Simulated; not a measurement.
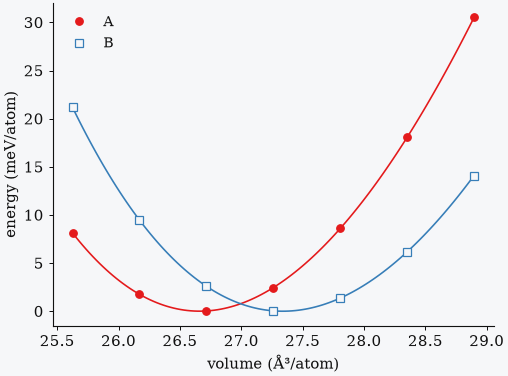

The figure compares two calculations of the energy against volume, each curve from its own zero. The first is for Se, space group P3_121 (No. 152).

The cell holds 3 atoms.

Method: all-electron LAPW DFT, no spin polarisation; energies at scaled volumes of the given cell, shape and fractions fixed, counted from the fit's minimum, third-order Birch-Murnaghan fit. Level: LDA.

| setting | value |
| --- | --- |
| k mesh | 7×7×6 |
| occupations | Fermi–Dirac |
| smearing width | 0.05 eV |
| potentials | all electron LAPW, scalar relativistic |
| program settings | basis error eV/atom 0.002 |

In the second, the level changes from LDA to PBEsol.

Which of A and B is the second calculation, and what did the change do?

Answer. B. The equilibrium volume rises from 26.66 to 27.34 Å³/atom (+2.6 %) and the bulk modulus falls from 60.3 to 56.2 GPa (−6.8 %).

For both, limits of the calculation: shape and atomic fractions are frozen while scaling, which makes layered, chain and framework solids too stiff.

V0 and the bulk modulus come from third-order Birch–Murnaghan fits.

Wall times with 3 atoms in the input: LDA equation of state, 3.2 min; PBEsol equation of state, 3.6 min. They ran on 2 threads of Arm Neoverse V2. Each time covers all that its run computed. The hosts were shared with other jobs. The program was a development build.
